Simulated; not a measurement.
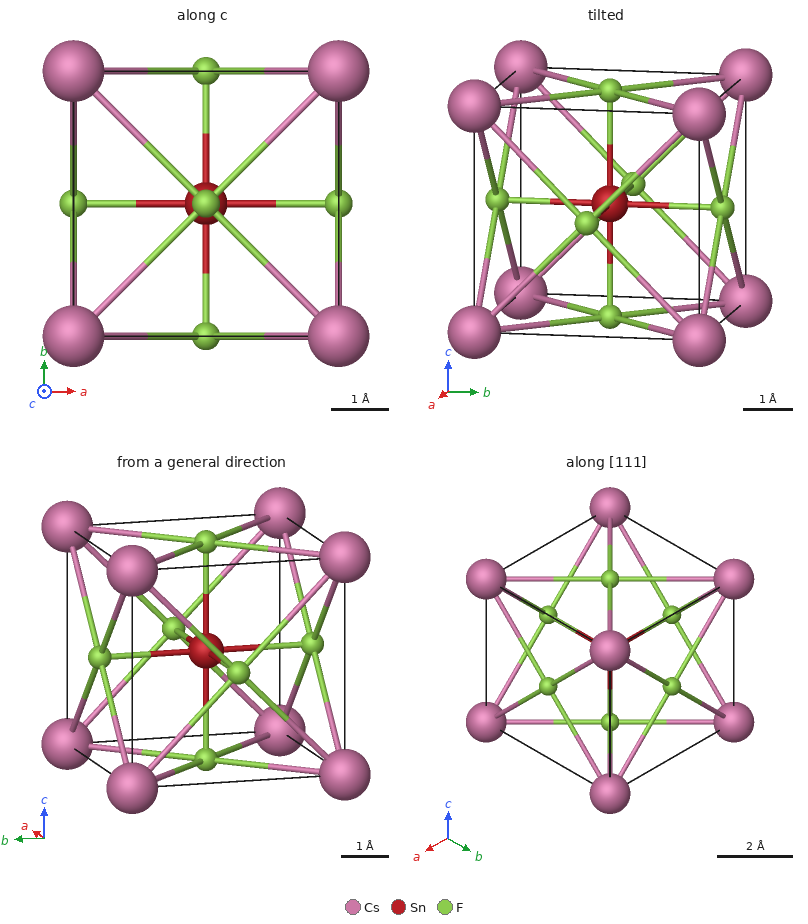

Ball-and-stick representation of a periodic structure, projected along the c axis, slightly off an axis, from a general direction and along [111]. The conventional unit cell is drawn as a box.

Cell parameters: a = 4.733 Å, b = 4.733 Å, c = 4.733 Å, α = 90.00°, β = 90.00°, γ = 90.00°.

### Work out the formula from the picture.

CsSnF3. The cell holds 1 Cs, 1 Sn, 3 F, counting shared atoms by their share.

### Structure type?

Cubic perovskite.

### What is the topology of the bonding, in broad terms?

The bonds build a three-dimensional framework.

Its origin is a measured structure from the Crystallography Open Database, with elements exchanged, so it need not be a known form of the compound. This is the structure after a relaxation with DFT r2SCAN, scalar-relativistic, plane waves, PAW.

Cost: the r2SCAN cell relaxation behind this (5 atoms in its input) took 53 s on one thread of Intel Xeon Platinum 8259CL (Skylake/Cascade Lake), with a peak memory of 0.68 GiB. The host was shared, and the program was a development build.
